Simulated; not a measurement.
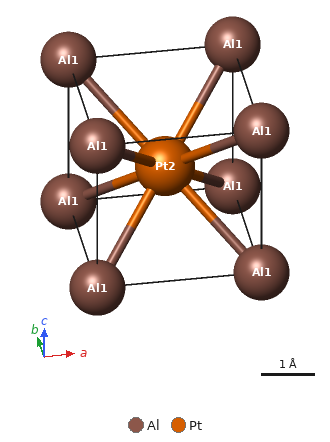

**Figure 1.** The structure (ball-and-stick view of the cell of the calculation, seen at an oblique angle; atoms are numbered from 1 in the order of the input). Near neighbours in the crystal (not all of them lie inside the picture): Al has 8 Pt at 2.76 Å; Pt has 8 Al at 2.76 Å.

**What a change does: single-point calculation on AlPt**

System: AlPt (Pm-3m, 2 atoms in the cell).
Method of run A: DFT PBE, scalar-relativistic, plane waves, PAW, no spin polarisation.

The structure was made by swapping elements on the sites of another compound; it need not be a known phase. Text and figures count atoms from 1; the logs count them from 0 in places.

**Input, run A**
```yaml
crystal:
  lattice:
    - [3.1832236125, 0.0, 0.0]
    - [0.0, 3.1832236125, 0.0]
    - [0.0, 0.0, 3.1832236125]
  atoms:
    - { symbol: Al, position: [0.0, 0.0, 0.0] }
    - { symbol: Pt, position: [0.5, 0.5, 0.5] }
basis:
  ecutwfc: 420
kpoints:
  mp_grid: { grid: [6, 6, 6] }
hamiltonian:
  xc: pbe
scf:
  occupations: { method: gaussian, width: 0.1 }
output:
  forces: true
  stress: true
  eigenvalues: true
```

Launched with:
```bash
dft run input.yaml --threads 1 --pin off --max-ram 1331MiB --backend cpu --events-out ev --progress --plain --runs-dir out
```

Hardware: 1 thread of an x86-64 CPU, shared host.

**Output, shortened to warnings, some set-up lines, iterations and results (run A)**
```
Basis set: ecut = 420 eV, 619 PW (Γ), exchange–correlation on 48×48×48 points (8 copies of the dense FFT grid, shifted against one another)
Symmetry: 48 space group operations
k-points: 20 of 216
Initial density: superposition of atomic densities (neutral atoms: chi_scale 0, normalization atom), corrected by the library's trained network
[...]
SCF iter   1: F=—  HF=-13062.224309 eV  |F-HF|=—  |Δ(HF+E_count)|=         —  Δρ=1.92e-3  dr2=5.31e-4  ethr=1.77e-3  ⟨swp⟩=5.2  Hψ=1468  notcnv=0
SCF iter   2: F=—  HF=-13062.225137 eV  |F-HF|=—  |Δ(HF+E_count)|=   8.28e-4  Δρ=9.54e-4  dr2=9.36e-5  ethr=2.53e-6  ⟨swp⟩=2.3  Hψ=607  notcnv=0
SCF iter   3: F=—  HF=-13062.225164 eV  |F-HF|=—  |Δ(HF+E_count)|=   2.67e-5  Δρ=7.65e-5  dr2=6.27e-7  ethr=4.46e-7  ⟨swp⟩=2.4  Hψ=397  notcnv=0
SCF iter   4: F=-13062.225165 eV  HF=-13062.225165 eV  |F-HF|=1.88e-8  |Δ(HF+E_count)|=   8.44e-7  Δρ=1.40e-5  dr2=1.83e-8  ethr=2.99e-9  ⟨swp⟩=2.0  Hψ=434  notcnv=0
SCF iter   5: F=-13062.225165 eV  HF=-13062.225165 eV  |F-HF|=9.33e-10  |Δ(HF+E_count)|=   2.49e-8  Δρ=2.91e-6  dr2=1.72e-9  ethr=8.72e-11  ⟨swp⟩=2.4  Hψ=472  notcnv=0
SCF iter   6: F=-13062.225165 eV  HF=-13062.225165 eV  |F-HF|=7.28e-12  |Δ(HF+E_count)|=  6.18e-11  Δρ=3.67e-7  dr2=1.75e-11  ethr=8.17e-12  ⟨swp⟩=2.4  Hψ=1016  notcnv=0
SCF 1 converged in 6 iterations: F = -13062.225165 eV  dr2 = 1.75e-11
SCF converged after 6 iterations
Free energy (F): -13062.225165 eV
Harris-Foulkes:  -13062.225165 eV  (|F-HF|=7.28e-12)
Internal energy: -13062.222213 eV  (E = F + TS)
E sigma→0 (E₀):  -13062.223689 eV
Entropy (-TS):   -0.002952 eV (-1.476 meV/atom)
Fermi energy:    15.072495 eV
--- Per-component energies (eV) ---
  E_band       = -249.718342
  E_kinetic    = 660.380616
  E_local      = -2256.593707  (includes V_loc(G=0)·N_el)
  E_nonlocal   = 208.521481
  E_hartree    = 881.140216
  E_xc         = -301.651168
  E_vxc        = -332.011893  (∫ρ·V_xc dr)
  E_paw        = -9921.130950  (= ΣΔE_a)
  E_vpaw       = -292.295357  (= ΣTr[D̂ρ^β])
  E_aug_tail   = 0.000194  (compensation charges beyond the density's cutoff)
  E_ewald      = -2332.888895
  E_smearing   = -0.002952  (= −TS)
  E_closure    = -0.000000  (closes the sum)
  Σ components = -13062.225165   (vs F -13062.225165, Δ=0.00e0)
--- Forces (eV/Å), atoms counted from 1 ---
  atom   1  Al    -0.00000000     0.00000000     0.00000000
  atom   2  Pt     0.00000000     0.00000000     0.00000000
  max |Σ_I F_I| component: 9.94e-29 eV/Å
--- Stress (GPa, compression-positive) ---
      -13.034007      -0.000000       0.000000
       -0.000000     -13.034007       0.000000
        0.000000       0.000000     -13.034007
  P = ⅓ Tr σ = -13.0340 GPa (-130.340 kbar)
```

Run B used a changed input.

**The two runs side by side**

| quantity | run A | run B |
| --- | --- | --- |
| outcome | converged | converged |
| free energy per atom (eV) | −6531.1126 | −6531.1169 |
| energy per atom, smearing taken to zero (eV) | −6531.1118 | −6531.1158 |
| gap on the mesh (eV) | 0.00 | 0.00 |
| pressure (GPa) | −13.03 | −13.24 |
| largest force (eV/Å) | 0.000 | 0.000 |
| SCF iterations | 6 | 6 |
| irreducible k-points | 20 | 120 |
| plane waves at Γ | 619 | 619 |
| wall time (shared host) | 1.6 s | 4.6 s |

Which change of the input explains these differences?

The change (lines with − go, lines with + come):
```diff
-  mp_grid: { grid: [6, 6, 6] }
+  mp_grid: { grid: [14, 14, 14] }
```

The free energy of run B is 4.3 meV per atom lower, which measures how much it depends on this numerical setting. The pressure goes from −13.03 to −13.24 GPa. The number of SCF iterations is the same. The irreducible k-points go from 20 to 120.

**Output, shortened to warnings, some set-up lines, iterations and results (run B)**
```
Basis set: ecut = 420 eV, 619 PW (Γ), exchange–correlation on 48×48×48 points (8 copies of the dense FFT grid, shifted against one another)
Symmetry: 48 space group operations
k-points: 120 of 2744
Initial density: superposition of atomic densities (neutral atoms: chi_scale 0, normalization atom), corrected by the library's trained network
[...]
SCF iter   1: F=—  HF=-13062.232958 eV  |F-HF|=—  |Δ(HF+E_count)|=         —  Δρ=1.76e-3  dr2=1.13e-3  ethr=1.77e-3  ⟨swp⟩=5.1  Hψ=8622  notcnv=0
SCF iter   2: F=—  HF=-13062.233844 eV  |F-HF|=—  |Δ(HF+E_count)|=   8.86e-4  Δρ=1.16e-3  dr2=5.87e-4  ethr=5.38e-6  ⟨swp⟩=2.1  Hψ=3471  notcnv=0
SCF iter   3: F=—  HF=-13062.233809 eV  |F-HF|=—  |Δ(HF+E_count)|=   3.57e-5  Δρ=2.05e-4  dr2=2.10e-5  ethr=2.79e-6  ⟨swp⟩=2.4  Hψ=2426  notcnv=0
SCF iter   4: F=—  HF=-13062.233756 eV  |F-HF|=—  |Δ(HF+E_count)|=   5.29e-5  Δρ=3.20e-5  dr2=1.63e-7  ethr=1.00e-7  ⟨swp⟩=2.3  Hψ=2386  notcnv=0
SCF iter   5: F=-13062.233756 eV  HF=-13062.233756 eV  |F-HF|=2.91e-8  |Δ(HF+E_count)|=   1.84e-8  Δρ=1.26e-5  dr2=4.17e-8  ethr=7.74e-10  ⟨swp⟩=2.0  Hψ=3011  notcnv=0
SCF iter   6: F=-13062.233756 eV  HF=-13062.233756 eV  |F-HF|=2.08e-9  |Δ(HF+E_count)|=   4.31e-9  Δρ=3.73e-6  dr2=3.60e-9  ethr=1.99e-10  ⟨swp⟩=3.0  Hψ=6165  notcnv=0
SCF 1 converged in 6 iterations: F = -13062.233756 eV  dr2 = 3.60e-9
SCF converged after 6 iterations
Free energy (F): -13062.233756 eV
Harris-Foulkes:  -13062.233756 eV  (|F-HF|=2.08e-9)
Internal energy: -13062.229596 eV  (E = F + TS)
E sigma→0 (E₀):  -13062.231676 eV
Entropy (-TS):   -0.004160 eV (-2.080 meV/atom)
Fermi energy:    15.096840 eV
--- Per-component energies (eV) ---
  E_band       = -249.533136
  E_kinetic    = 660.427430
  E_local      = -2256.803166  (includes V_loc(G=0)·N_el)
  E_nonlocal   = 208.492649
  E_hartree    = 881.320027
  E_xc         = -301.643379
  E_vxc        = -332.006069  (∫ρ·V_xc dr)
  E_paw        = -9921.134456  (= ΣΔE_a)
  E_vpaw       = -292.287586  (= ΣTr[D̂ρ^β])
  E_aug_tail   = 0.000194  (compensation charges beyond the density's cutoff)
  E_ewald      = -2332.888895
  E_smearing   = -0.004160  (= −TS)
  E_closure    = -0.000000  (closes the sum)
  Σ components = -13062.233756   (vs F -13062.233756, Δ=0.00e0)
--- Forces (eV/Å), atoms counted from 1 ---
  atom   1  Al    -0.00000000     0.00000000     0.00000000
  atom   2  Pt     0.00000000    -0.00000000    -0.00000000
  max |Σ_I F_I| component: 3.55e-29 eV/Å
--- Stress (GPa, compression-positive) ---
      -13.237566       0.000000       0.000000
        0.000000     -13.237566       0.000000
        0.000000      -0.000000     -13.237566
  P = ⅓ Tr σ = -13.2376 GPa (-132.376 kbar)
```

For both runs: Spin–orbit coupling is left out, which matters for Pt. For run A: The cell is under a tension of 13.0 GPa at this level, so it is not at its volume of zero pressure. For run B: The cell is under a tension of 13.2 GPa at this level, so it is not at its volume of zero pressure.
